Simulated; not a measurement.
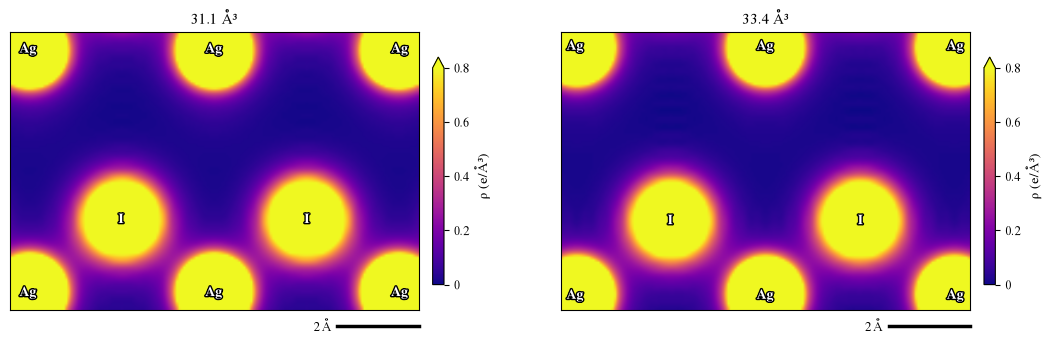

AgI. The valence pseudo-density of cells scaled evenly to different volumes (given per atom above each panel), on the (100) plane of each (indices in the axes of the cell below), at one length scale and on one colour scale.

All numbers below come from an electronic-structure code, DFT, LDA, PAW with the program's default frozen-core files, scalar-relativistic.

The largest cell:

```
CELL_PARAMETERS angstrom
4.66983 0.00000 0.00000
0.00000 4.66983 0.00000
0.00000 0.00000 6.11768
ATOMIC_POSITIONS crystal
Ag 0.00000 0.00000 0.00000
Ag 0.50000 0.50000 0.00000
I 0.50000 0.00000 0.30000
I 0.00000 0.50000 0.70000
```

| volume (Å³/atom) | Ag–I contact in the plane (Å) | ρ at its midpoint (e/Å³) | pressure (GPa) | gap on the mesh (eV) | 
| --- | --- | --- | --- | --- |
| 31.15 | 2.903 | 0.284 | −3.8 | 1.06 | 
| 32.09 | 2.932 | ? | ? | ? | 
| 33.35 | 2.970 | 0.255 | −5.3 | 1.09 | 

### Estimate the missing row, and compare with the calculation.

Over the known rows ln ρ falls by 1.61 per Å of Ag–I distance (the line through the two), which gives 0.271 e/Å³ at 2.932 Å; the calculation gives 0.271 e/Å³. For the pressure, a straight line in volume between the neighbouring rows gives −4.4 GPa; the calculation gives −4.5. For the gap on the mesh, a straight line in volume between the neighbouring rows gives 1.07 eV; the calculation gives 1.07.

Timing: 3 timed runs behind this (inputs of 4 atoms) took 12 to 13 s of wall time each, on one thread of Arm Neoverse V1. Launch command: `dft run input.yaml --threads 1 --pin off --max-ram 4096MiB --backend cpu --events-out ev --progress --plain --runs-dir out`. The hosts were shared, so the times are rough. The program was a development build.
